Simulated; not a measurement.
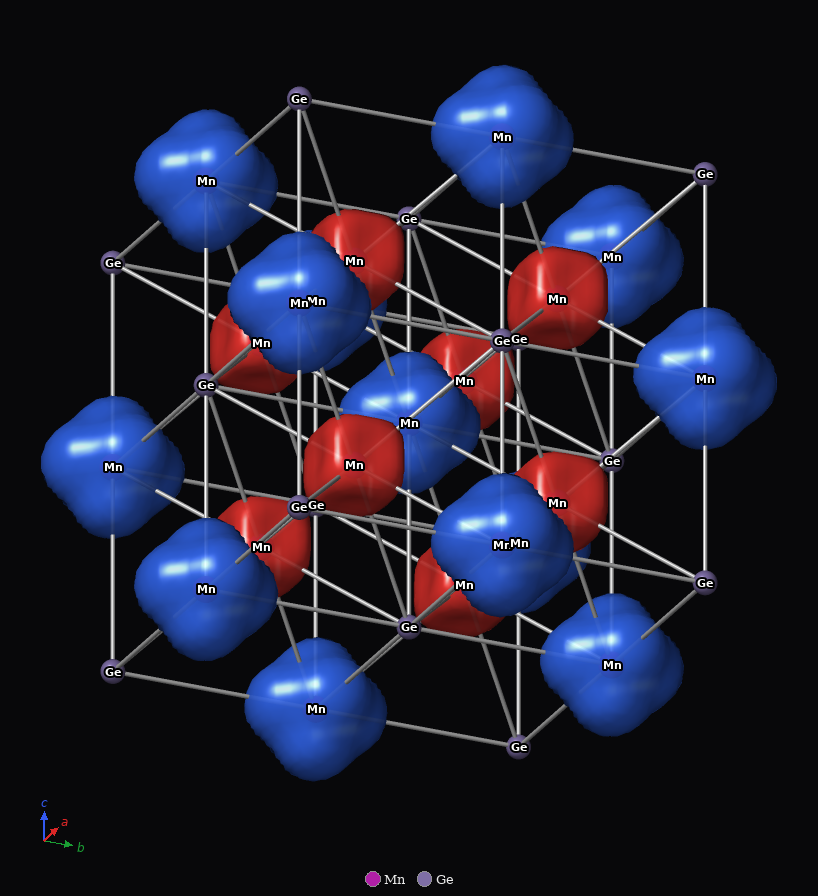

Figure. Mn3Ge. Isosurfaces of the spin density (up minus down) at +0.2 (blue) and −0.2 e/Å³ (red), seen at an oblique angle. Sticks mark near contacts.

Space group Fm-3m; spin-polarised.

Method: DFT PBEsol, scalar-relativistic, plane waves, PAW.

The density is the valence pseudo-density of a PAW calculation; it isn't the true density close to the nuclei.

Q: Which atoms carry the moments, and with what signs?

A: The largest spin moments sit on Mn: +2.5 μB (×4) and −0.8 μB (×8) in one cell of 16 atoms: ferrimagnetic (opposed moments on unlike sites) in this solution. The cell of the calculation (4 atoms) carries 1.0 μB of net spin moment.

Timing: the PBEsol cell relaxation behind this (4 atoms in its input) needed 62 s of wall time on one thread of Intel Xeon 6975P-C (Granite Rapids), with a peak memory of 0.63 GiB. The host was shared, and the program was a development build.
